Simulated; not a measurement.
# HfB (Fm-3m): convergence with xc grid

Aim: find how far xc grid must go before the results for HfB settle, at PBE. This setting moves, with any that are tied to it; all else stays.

Program: an electronic-structure code. These are calculated values, not measurements. Logs are shortened: lines on timing, memory, paths and dates and some standing lists are left out, and cuts for length are marked.

## (1) Starting point

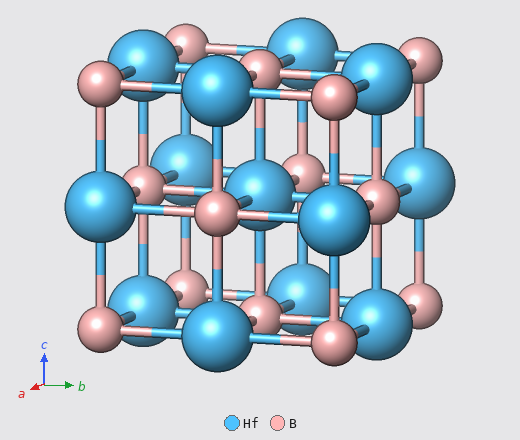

The structure, seen slightly off an axis (hafnium blue, boron pink).

## (2) With xc grid 1

File input.yaml:

```yaml
crystal:
  lattice:
    - [0.0, 2.31, 2.31]
    - [2.31, 0.0, 2.31]
    - [2.31, 2.31, 0.0]
  atoms:
    - { symbol: Hf, position: [0.5, 0.5, 0.5] }
    - { symbol: B, position: [0.0, 0.0, 0.0] }
hamiltonian:
  xc: pbe
  pseudopotentials: { kind: paw, level: accurate }
kpoints:
  mp_grid: { grid: [8, 8, 8] }
scf:
  occupations: { method: fermi_dirac, width: 0.05 }
output:
  forces: true
  stress: true
  eigenvalues: true
basis:
  xc_grid: 1
```

Potentials or basis: built-in PAW earlier set.

Run with:

```bash
$ dft run input.yaml --threads 2 --pin off --max-ram 5632MiB --backend cpu --events-out ev --progress --plain --runs-dir out
```

Run time: 1.8 s. Hardware: 2 threads of Arm Neoverse N1, shared host; peak memory 0.29 GiB.

What came out:

```
Free energy            : -15893.9226 eV
Pressure               : 30.0 GPa
Band gap on the k mesh : none (metal or under the smearing width)
```

## (3) With xc grid 2

Edit input.yaml of step 2 so:

```diff
@@ -20,2 +20,2 @@
 basis:
-  xc_grid: 1
+  xc_grid: 2
```

Potentials or basis: built-in PAW earlier set.

Run with:

```bash
$ dft run input.yaml --threads 2 --pin off --max-ram 5632MiB --backend cpu --events-out ev --progress --plain --runs-dir out
```

Run time: 1.8 s. Hardware: 2 threads of Arm Neoverse N1, shared host; peak memory 0.29 GiB.

Results:

- Free energy: -15893.9226 eV
- Pressure: 30.0 GPa
- Band gap on the k mesh: none (metal or under the smearing width)

## (4) With xc grid 3

Edit input.yaml of step 3 so:

```diff
@@ -20,2 +20,2 @@
 basis:
-  xc_grid: 2
+  xc_grid: 3
```

Run with:

```bash
$ dft run input.yaml --threads 2 --pin off --max-ram 5632MiB --backend cpu --events-out ev --progress --plain --runs-dir out
```

It took 1.8 s on 2 threads of Arm Neoverse N1, shared host; peak memory 0.32 GiB.

It converged, with:

```
Free energy            : -15893.9226 eV
Pressure               : 30.0 GPa
Band gap on the k mesh : none (metal or under the smearing width)
```

## (5) With xc grid 4

Edit input.yaml of step 4 so:

```diff
@@ -20,2 +20,2 @@
 basis:
-  xc_grid: 3
+  xc_grid: 4
```

Run with:

```bash
$ dft run input.yaml --threads 2 --pin off --max-ram 5632MiB --backend cpu --events-out ev --progress --plain --runs-dir out
```

Wall time 1.8 s (2 threads of Arm Neoverse N1, shared host); peak memory 0.36 GiB.

It converged, with:

- Free energy: -15893.9226 eV
- Pressure: 30.0 GPa
- Band gap on the k mesh: none (metal or under the smearing width)

## (6) With xc grid 5

Edit input.yaml of step 5 so:

```diff
@@ -20,2 +20,2 @@
 basis:
-  xc_grid: 4
+  xc_grid: 5
```

Potentials or basis: built-in PAW earlier set.

Run with:

```bash
$ dft run input.yaml --threads 2 --pin off --max-ram 5632MiB --backend cpu --events-out ev --progress --plain --runs-dir out
```

The log of the run:

```text
Warning: RAYON_NUM_THREADS=2 ignored (pool sized by the plan → 2); use --threads N
Engine: dft, aarch64-unknown-linux-gnu
Pseudopotentials: kind: paw, level: accurate
Pseudopotential: Hf, paw, valence charge 26, recommended cutoff 620 eV (high), Hf.paw
Pseudopotential: B, paw, valence charge 3, recommended cutoff 760 eV (high), B.paw
Functional definition: PBE
  parameter kappa = 0.804
  parameter beta = 0.06672455060314922
  exchange = pbe_x(kappa = kappa, mu = beta*pi^2/3)
  correlation = pbe_c(beta = beta)
Crystal: 2 atoms, lattice volume = 24.653 Å³
Basis set: ecut = 760 eV, 1211 PW (Γ), exchange–correlation on 150×150×150 points (125 copies of the dense FFT grid, shifted against one another)
Bands: 19, of which v1, the nominal top of the filled ones, is band 15 counted from 1 (14 counted from 0)
Symmetry: 48 space group operations
Space group: Fm-3m (ITA 225), of the structure as read, at distance tolerance 2.9e-5 Å
k-points: 29 of 512
Non-local potential: Hf, projectors of the file, l = 0: 3, l = 1: 3, l = 2: 2, l = 3: 3
Non-local potential: B, projectors of the file, l = 0: 3, l = 1: 2
PAW form: soft (Blöchl's): semilocal exchange-correlation on the pseudo side does not see the compensation charge
PAW one-centre angular grid: Hf, 590 points (default); XC on 96 Gauss nodes
PAW one-centre angular grid: B, 110 points (default); XC on 64 Gauss nodes
Initial density: superposition of atomic densities (chi_scale 0.1, normalization cell, long waves kept (reshape's long-wave potential 0.00 eV rms))
Initial wavefunctions: pseudopotential atomic-orbital guess
Functional: x = pbe(κ = 0.804, μ = 0.2195149727645171), c = pbe(β = 0.06672455060314922)
SCF iter   1: F=—  HF=-15894.635830 eV  |F-HF|=—  |Δ(HF+E_count)|=         —  Δρ=7.98e-2  dr2=2.21e0  ethr=3.10e-3  ⟨swp⟩=5.9  Hψ=2402  notcnv=0
preconditioner: auto → Kerker (q_TF=auto, 2.803 Å⁻¹)  [metal: Δε(μ)=0.097 eV  Ē_g=17.085 eV  σ=0.050 eV  W_gap=0.44  n_scr=14 (ndim 8)  ℏωp=38.9 eV  f_vac=0.000  D(μ)=1.12/eV (n_scr^D=14)]
SCF iter   2: F=—  HF=-15894.081163 eV  |F-HF|=—  |Δ(HF+E_count)|=   5.55e-1  Δρ=3.70e-2  dr2=4.55e-1  ethr=3.10e-3  ⟨swp⟩=2.6  Hψ=1217  notcnv=0  defer=7
preconditioner: auto → none  [insulator: Δε(μ)=0.134 eV  Ē_g=17.876 eV  σ=0.050 eV  W_gap=0.57  n_scr=14 (ndim 8)  ℏωp=38.9 eV  f_vac=0.000  D(μ)=1.03/eV (n_scr^D=14)  ε∞_Penn≈5.7]
SCF iter   3: F=—  HF=-15893.951945 eV  |F-HF|=—  |Δ(HF+E_count)|=   1.29e-1  Δρ=1.54e-2  dr2=2.86e-2  ethr=1.57e-3  ⟨swp⟩=2.6  Hψ=1238  notcnv=0  defer=7
SCF iter   4: F=—  HF=-15893.920936 eV  |F-HF|=—  |Δ(HF+E_count)|=   3.10e-2  Δρ=3.77e-3  dr2=1.17e-3  ethr=9.86e-5  ⟨swp⟩=2.0  Hψ=1088  notcnv=0  defer=7
SCF iter   5: F=—  HF=-15893.922671 eV  |F-HF|=—  |Δ(HF+E_count)|=   1.74e-3  Δρ=6.91e-4  dr2=6.26e-5  ethr=4.05e-6  ⟨swp⟩=2.2  Hψ=1049  notcnv=0  defer=6
SCF iter   6: F=—  HF=-15893.922604 eV  |F-HF|=—  |Δ(HF+E_count)|=   6.74e-5  Δρ=7.31e-5  dr2=5.09e-7  ethr=2.16e-7  ⟨swp⟩=2.0  Hψ=958  notcnv=0  defer=6
SCF iter   7: F=-15893.922602 eV  HF=-15893.922602 eV  |F-HF|=7.77e-10  |Δ(HF+E_count)|=   1.72e-6  Δρ=3.15e-6  dr2=8.97e-10  ethr=3.45e-10  ⟨swp⟩=8.3  Hψ=2665  notcnv=0
SCF 1 converged in 7 iterations: F = -15893.922602 eV  dr2 = 8.97e-10
SCF converged after 7 iterations
Free energy (F): -15893.922602 eV
Harris-Foulkes:  -15893.922602 eV  (|F-HF|=7.77e-10)
Internal energy: -15893.911671 eV  (E = F + TS)
E sigma→0 (E₀):  -15893.917136 eV
Entropy (-TS):   -0.010931 eV (-5.466 meV/atom)
Fermi energy:    18.355912 eV
--- Per-component energies (eV) ---
  E_band       = 81.164919
  E_kinetic    = 500.651715
  E_local      = -8667.244019  (includes V_loc(G=0)·N_el)
  E_nonlocal   = 2447.952140
  E_hartree    = 2956.798300
  E_xc         = -601.787309
  E_vxc        = -307.762563  (∫ρ·V_xc dr)
  E_paw        = -7370.987934  (= ΣΔE_a)
  E_vpaw       = 193.972273  (= ΣTr[D̂ρ^β])
  E_aug_tail   = 0.000000  (compensation charges beyond the density's cutoff)
  E_ewald      = -5159.294563
  E_smearing   = -0.010931  (= −TS)
  E_closure    = -0.000000  (closes the sum)
  Σ components = -15893.922602   (vs F -15893.922602, Δ=0.00e0)
--- Forces (eV/Å), atoms counted from 1 ---
  atom   1  Hf     0.00000000     0.00000000    -0.00000000
  atom   2  B     -0.00000000     0.00000000     0.00000000
  max |Σ_I F_I| component: 2.17e-28 eV/Å
--- Stress (GPa, compression-positive) ---
       29.971613      -0.000000       0.000000
        0.000000      29.971613      -0.000000
        0.000000      -0.000000      29.971613
  P = ⅓ Tr σ = 29.9716 GPa (299.716 kbar)
--- Band table (eV; the first three rows and the last of 29) ---
  k-point 0: bands = ["-41.6018", "-10.0729", "-10.0729", "-10.0729", "8.4067", "8.4084", "8.4084", "8.4084", "8.4988", "8.4988", "8.4988", "8.7246", "20.4601", "20.4601", "20.4601", "22.3365", "22.3365", "22.3365", "22.4787"]
  k-point 1: bands = ["-41.5951", "-10.1860", "-10.0844", "-10.0844", "8.4021", "8.4137", "8.4176", "8.4176", "8.4896", "8.4896", "8.4992", "9.1730", "19.2218", "19.8233", "19.8233", "21.2614", "21.2614", "22.9040", "25.0805"]
  k-point 2: bands = ["-41.5792", "-10.4491", "-10.1120", "-10.1120", "8.3928", "8.4317", "8.4392", "8.4392", "8.4701", "8.4701", "8.5002", "10.3723", "17.3199", "18.2660", "18.2660", "22.3030", "22.3030", "23.4968", "28.1053"]
  k-point 28: bands = ["-41.5412", "-10.5363", "-10.5363", "-10.3368", "8.4358", "8.4415", "8.4415", "8.4504", "8.4667", "8.4667", "8.4717", "12.6493", "16.9644", "16.9644", "17.0165", "23.8140", "23.8140", "26.1715", "26.2974"]
```

Wall time 2 s (2 threads of Arm Neoverse N1, shared host); peak memory 0.43 GiB.

What came out:

- Free energy: -15893.9226 eV
- Pressure: 30.0 GPa
- Band gap on the k mesh: none (metal or under the smearing width)

## (7) Result

| xc grid | energy less the tightest run, at zero smearing (meV/atom) | SCF cycles | CPU time (s) | peak memory (GiB) |
| --- | --- | --- | --- | --- |
| 1 | 0.00 | 7 | 3.4 | 0.29 |
| 2 | 0.00 | 7 | 3.2 | 0.29 |
| 3 | 0.00 | 7 | 3.4 | 0.32 |
| 4 | 0.00 | 7 | 3.4 | 0.36 |
| 5 | 0.00 | 7 | 3.7 | 0.43 |

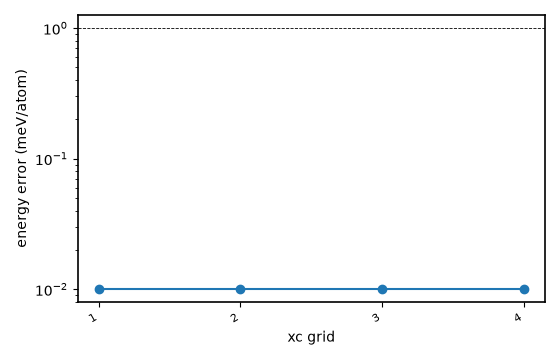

Size of the energy error against the tightest run, which is left out; errors under 0.01 meV/atom are drawn at 0.01, and the dashed line marks 1 meV/atom.

Against the tightest run, the energy stays within 1 meV/atom from 1 on. The tightest run that finished is the yardstick and may itself not be fully converged.

Caveats: a pressure of tens of GPa on the cell as given is suspect, and the run, the potentials or the cell itself is likely at fault.
